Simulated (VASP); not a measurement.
System: rocksalt AgBr, space group Fm-3m (No. 225), 2 atoms in the primitive cell.

Space group Fm-3m (No. 225). a = 5.740 Å, b = 5.740 Å, c = 5.740 Å, α = 90.00°, β = 90.00°, γ = 90.00°
```csv
atom,site,symmetry,x,y,z
Ag,4a,m-3m,0.0000,0.0000,0.0000
Br,4b,m-3m,0.5000,0.0000,0.0000
```

Level of theory: r2SCAN, VASP PAW PBE potentials, release 64 (Ag, Br), no spin polarisation, no spin-orbit coupling, 8×8×8 k mesh, 520 eV cutoff, Gaussian smearing of 0.02 eV; code VASP 6.6.1.

Predict the main features of the band structure and density of states. The path is Γ–X–W–K–Γ–L–U–W–L–K|U–X.

The material is gapped. The gap along this path is 1.25 eV and indirect, from the valence-band top at L to the conduction-band bottom at Γ; the smallest direct gap is 3.28 eV, at Γ. Two bands meet at the valence-band top at L: it is doubly degenerate (spin aside). The top valence band spans 2.2 eV and the lowest conduction band 4.3 eV. The direct gaps are 4.70 eV at K, 4.39 eV at X and 5.75 eV at W.

The PAW data sets were made with another functional. Spin-orbit coupling is left out, which matters for Br. LDA, GGA and most meta-GGA functionals understate gaps.

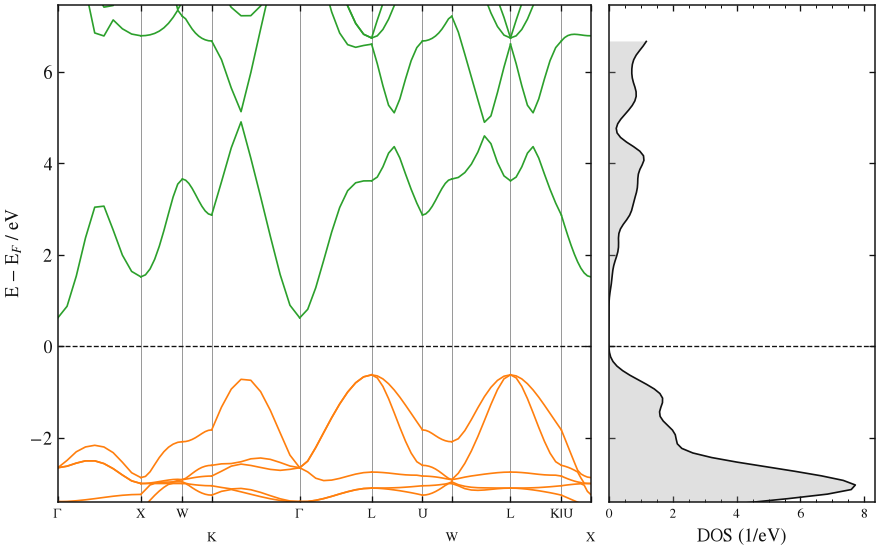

Band structure and density of states. Energies are counted from the Fermi level, put mid-gap where there is a gap. The DOS curve is built from the levels of the k mesh with Gaussians 0.55 eV wide, which also blur the band edges; ripples of that width can come from the mesh.

Time and hardware: the r2SCAN band structure behind this (2 atoms in its input) took 2.2 min on one MPI rank of Intel Xeon 6975P-C (Granite Rapids). Command: `mpirun -np 1 vasp_std > vasp.out`. The host was shared with other jobs, which can slow a run.
